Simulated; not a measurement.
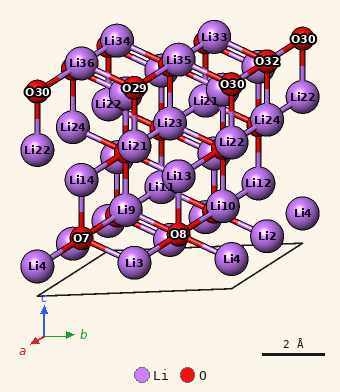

This is the input geometry for a constrained relaxation of a slab of composition Li$_{2}$O (cut from the Fm-3m phase). A ball-and-stick model of the cell of the calculation, outlined in the plane, without the vacuum, seen slightly off an axis.

Case: clean slab, lower planes held. The slab is the (1 1 1) face of Li2O. 16 atoms are held fixed.

All numbers below come from DFT PBE+D3(BJ), scalar-relativistic, plane waves, PAW.

The input:
```yaml
crystal:
  lattice:
    - [6.3987489437, 0.0, 0.0]
    - [-3.1993744718, 5.5414791377, 0.0]
    - [0.0, 0.0, 22.5306957934]
  atoms:
    - { symbol: Li, position: [0.5, 0.5, 0.3550711471] }
    - { symbol: Li, position: [0.5, 0.0, 0.3550711471] }
    - { symbol: Li, position: [0.0, 0.5, 0.3550711471] }
    - { symbol: Li, position: [0.0, 0.0, 0.3550711471] }
    - { symbol: O, position: [0.3333333333, 0.1666666667, 0.3840569177] }
    - { symbol: O, position: [0.3333333333, 0.6666666667, 0.3840569177] }
    - { symbol: O, position: [0.8333333333, 0.1666666667, 0.3840569177] }
    - { symbol: O, position: [0.8333333333, 0.6666666667, 0.3840569177] }
    - { symbol: Li, position: [0.6666666667, 0.3333333333, 0.4130426883] }
    - { symbol: Li, position: [0.6666666667, 0.8333333333, 0.4130426883] }
    - { symbol: Li, position: [0.1666666667, 0.3333333333, 0.4130426883] }
    - { symbol: Li, position: [0.1666666667, 0.8333333333, 0.4130426883] }
    - { symbol: Li, position: [0.8333333333, 0.6666666667, 0.4710142294] }
    - { symbol: Li, position: [0.8333333333, 0.1666666667, 0.4710142294] }
    - { symbol: Li, position: [0.3333333333, 0.6666666667, 0.4710142294] }
    - { symbol: Li, position: [0.3333333333, 0.1666666667, 0.4710142294] }
    - { symbol: O, position: [0.6666666667, 0.3333333333, 0.5] }
    - { symbol: O, position: [0.6666666667, 0.8333333333, 0.5] }
    - { symbol: O, position: [0.1666666667, 0.3333333333, 0.5] }
    - { symbol: O, position: [0.1666666667, 0.8333333333, 0.5] }
    - { symbol: Li, position: [0.0, 0.5, 0.5289857706] }
    - { symbol: Li, position: [0.0, 0.0, 0.5289857706] }
    - { symbol: Li, position: [0.5, 0.5, 0.5289857706] }
    - { symbol: Li, position: [0.5, 0.0, 0.5289857706] }
    - { symbol: Li, position: [0.1666666667, 0.8333333333, 0.5869573117] }
    - { symbol: Li, position: [0.1666666667, 0.3333333333, 0.5869573117] }
    - { symbol: Li, position: [0.6666666667, 0.8333333333, 0.5869573117] }
    - { symbol: Li, position: [0.6666666667, 0.3333333333, 0.5869573117] }
    - { symbol: O, position: [0.0, 0.5, 0.6159430823] }
    - { symbol: O, position: [0.0, 0.0, 0.6159430823] }
    - { symbol: O, position: [0.5, 0.5, 0.6159430823] }
    - { symbol: O, position: [0.5, 0.0, 0.6159430823] }
    - { symbol: Li, position: [0.3333333333, 0.6666666667, 0.6449288529] }
    - { symbol: Li, position: [0.3333333333, 0.1666666667, 0.6449288529] }
    - { symbol: Li, position: [0.8333333333, 0.6666666667, 0.6449288529] }
    - { symbol: Li, position: [0.8333333333, 0.1666666667, 0.6449288529] }
basis:
  ecutwfc: 420
kpoints:
  mp_grid: { grid: [3, 3, 1] }
hamiltonian:
  xc: pbe
  dispersion: d3bj
scf:
  occupations: { method: gaussian, width: 0.05 }
output:
  forces: true
  eigenvalues: true
  write_density: true
  write_potential: true
  elf: true
  volumetric_format: npy
relax:
  adjacent_minimum: "off"
  f_tol: 0.03
  max_steps: 70
  constraints: [{ sites: [0, 1, 2, 3, 4, 5, 6, 7, 8, 9, 10, 11, 12, 13, 14, 15] }]
efield:
  axis: 3
  dipole_correction: true
  ramp_width: 0.04
```

Run as
```bash
dft run input.yaml --threads 4 --pin off --max-ram 10240MiB --backend cpu --events-out ev --progress --plain --runs-dir out
```

Question: Where does the constrained relaxation end?

Answer: The largest moves, 0.043 Å, are those of O29, O30, O31 and O32. O29 goes along the normal (+c). Largest moves by element: O 0.043 Å, Li 0.017 Å. The cell doesn't change. Among the contacts that change: Li21–O29 1.959 → 1.987 Å, O29–Li33 1.959 → 1.948 Å, Li13–Li21 2.262 → 2.271 Å, Li10–O18 1.959 → 1.968 Å. Over 2 accepted moves (3 points after the start) the energy falls by 23.0 meV per cell of the calculation. Largest force component left free by the constraints: 0.33 eV/Å at the start, 0.025 eV/Å at the end. 1 step only repeated the SCF at the same geometry.

Step by step:

```json
{"step": "0", "E − E(0), meV/atom": "0.00", "largest force component, eV/Å": "0.3328", "note": ""}
{"step": "1", "E − E(0), meV/atom": "-0.49", "largest force component, eV/Å": "0.1472", "note": ""}
{"step": "2", "E − E(0), meV/atom": "-0.64", "largest force component, eV/Å": "0.0249", "note": ""}
{"step": "3", "E − E(0), meV/atom": "-0.64", "largest force component, eV/Å": "0.0250", "note": "same geometry, SCF repeated"}
```

A run of the PBE+D3(BJ) relaxation behind this (36 atoms in its input) needed 32 s of wall time on 4 threads of Arm Neoverse V1, with a peak memory of 1.4 GiB. The host was shared, so the time is rough. The program was a development build.
